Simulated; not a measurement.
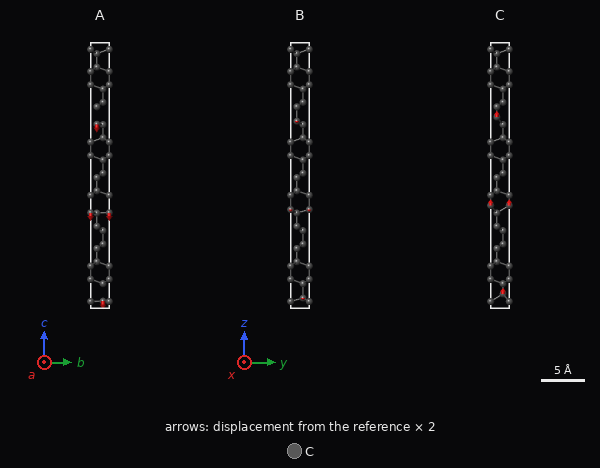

A scan of solid C (R-3m) along one coordinate. Style: ball-and-stick. Shown: the conventional cell (3 times the calculation's cell), along the a axis. Red arrows: displacements from the reference. Lengths and directions refer to the drawn axes.

The calculation used an electronic-structure code, DFT PBEsol, scalar-relativistic, plane waves, PAW. Set-up: plane-wave cutoff 420 eV; k-point mesh 12 × 12 × 12; occupations gaussian; smearing width 0.05 eV; no spin polarisation. Energies (free energies at the smearing named) are counted from the relaxed crystal.

### What is being scanned?

A C atom (one in each cell of 10 atoms) is moved along Cartesian [0 0 1], all else fixed. In the frames the displacement is −0.48 Å (A), −0.12 Å (B), 0.36 Å (C). Their energies are 3.64 eV/cell, 0.30 eV/cell, 4.24 eV/cell.

Run times: 10 of the runs behind this (PBEsol single point; inputs of 10 atoms) took 18 to 26 s of wall time each (median 23 s), on 2 threads of Intel Xeon at 2.7 GHz. The hosts were shared with other jobs. The program was a development build.
